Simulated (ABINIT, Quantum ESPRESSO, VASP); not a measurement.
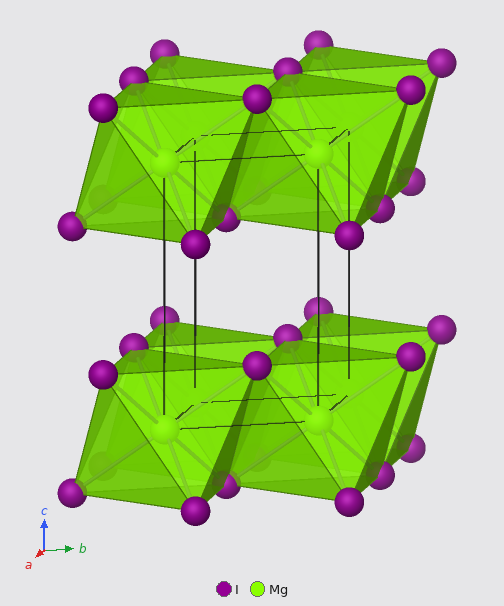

MgI2, cadmium iodide (CdI₂, 1T) type, space group P-3m1 (No. 164), a = 4.140 Å, b = 4.140 Å, c = 6.880 Å, α = 90.00°, β = 90.00°, γ = 120.00°. An orthographic polyhedral view of the structure, slightly off an axis. The edges of the conventional unit cell are marked. A few atoms beyond the faces are included. The cell is a structure as deposited in the Crystallography Open Database.

One fixed geometry in three programs or potential sets. Alike in all runs: functional PBE; k mesh 8 × 8 × 4 on the run's cell of 3 atoms; occupations fermi-dirac, width 0.05 eV; no spin polarisation; no spin-orbit coupling.

```tsv
program	gap (eV)	pressure (GPa)
Quantum ESPRESSO (SSSP 1.3 efficiency)	3.45	0.5
ABINIT (JTH PAW PBE v2.0)	3.49	0.6
VASP (PBE potentials, release 64 I, Mg)	?	?
```

Question: What does VASP (PBE potentials, release 64 I, Mg) give?

Answer: A gap of 3.48 eV and a pressure of 0.6 GPa. The other rows span 3.45 to 3.49 eV and 0.5 to 0.6 GPa.

Gaps are the least found on the k-mesh, which can miss the band edges. Plane-wave pressures hold the error of each finite cutoff.

Caveat: GGAs such as PBE, without a dispersion term, bind van der Waals layers too weakly, while LDA tends to overbind them; spin-orbit coupling is left out, which shifts the gaps of compounds of heavy elements.

Wall-clock times with 3 atoms in the input: PBE single point in Quantum ESPRESSO, 37 s on one thread of Arm Neoverse V1. The hosts were shared with other jobs. The version of Quantum ESPRESSO was 7.5.
